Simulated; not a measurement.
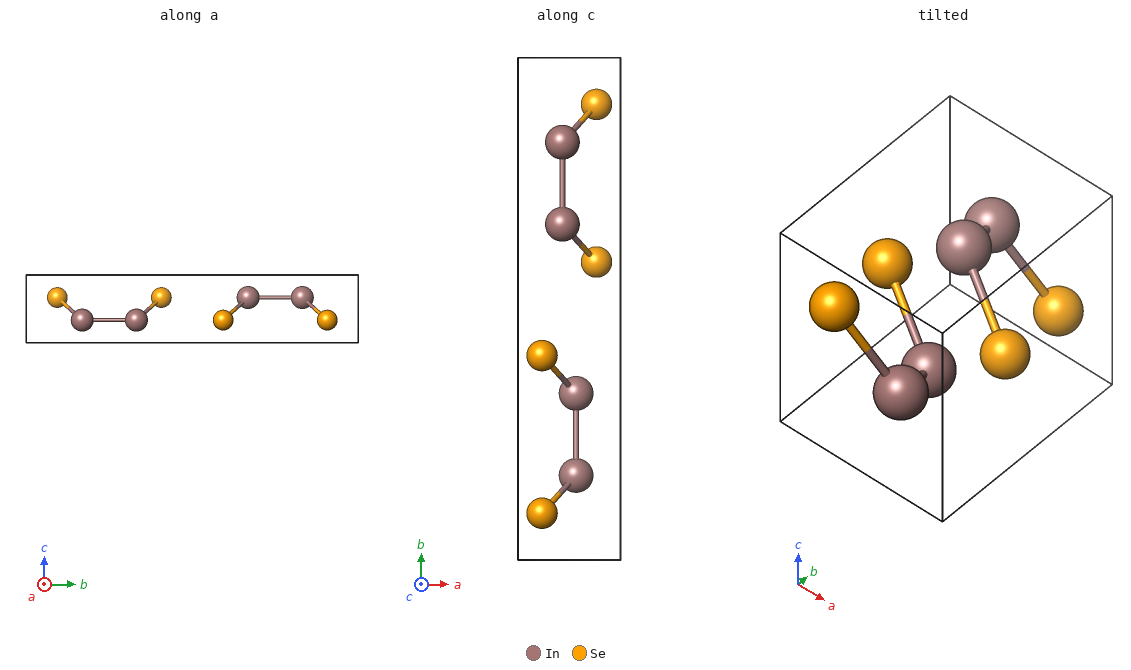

The crystal in a ball-and-stick representation, seen along the a axis, along the c axis and slightly off an axis. The frame is the conventional unit cell; atoms at its boundary are shown with their periodic copies.

Bonds shown: In–In up to 3.01 Å, In–Se up to 3.33 Å (cut-off distances).

**Work out the formula from the picture.**

InSe. The cell holds 4 In, 4 Se, counting shared atoms by their share.

**Give the crystal system and centring.**

Primitive monoclinic.

**Give the space group.**

P2_1/m (No. 11), with In on 4f and Se on 4f.

**How do the bonded atoms link up through the crystal?**

The contacts within bonding distance build InSe layers parallel to (010).

The model was built from a structure as deposited in the Crystallography Open Database. The cell was then strained or its atoms displaced on purpose. A calculation with the program used it as input.

A run of the PBEsol single point behind this (8 atoms in its input) took 57 s on 2 threads of Intel Xeon Platinum 8375C (Ice Lake), with a peak memory of 1.7 GiB. The host was shared, and the program was a development build.
